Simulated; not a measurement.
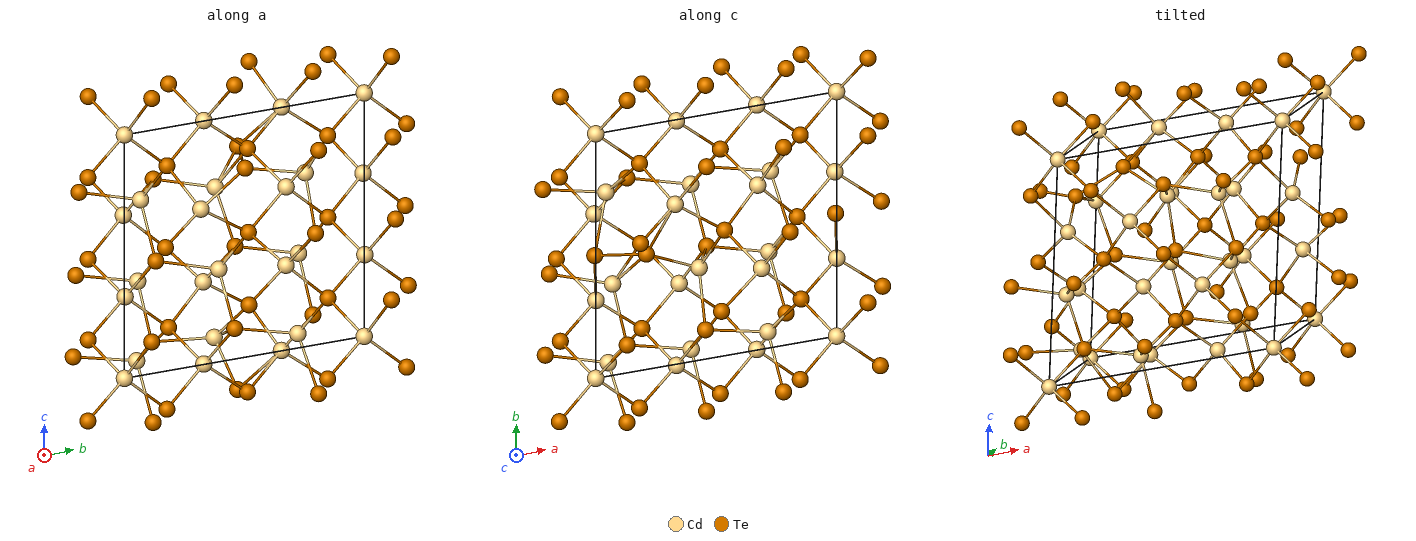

A ball-and-stick rendering, viewed along the a axis, along the c axis and slightly off an axis. The parallelepiped is the simulation cell. Some atoms of the next cells are drawn as well. Cell: a = 11.152 Å, b = 11.152 Å, c = 11.152 Å, α = 77.96°, β = 77.96°, γ = 77.96°.

Give a description of the structure.

- It has the composition Cd18Te19.
- The cell has no symmetry but its translations (space group P1).
- The cell comprises 1 formula unit: 18 Cd, 19 Te.

Starting structure: a structure listed in the Materials Project, repeated into a supercell with a point defect put in. The atoms were relaxed in a fixed cell with DFT PBE, scalar-relativistic, plane waves, PAW.
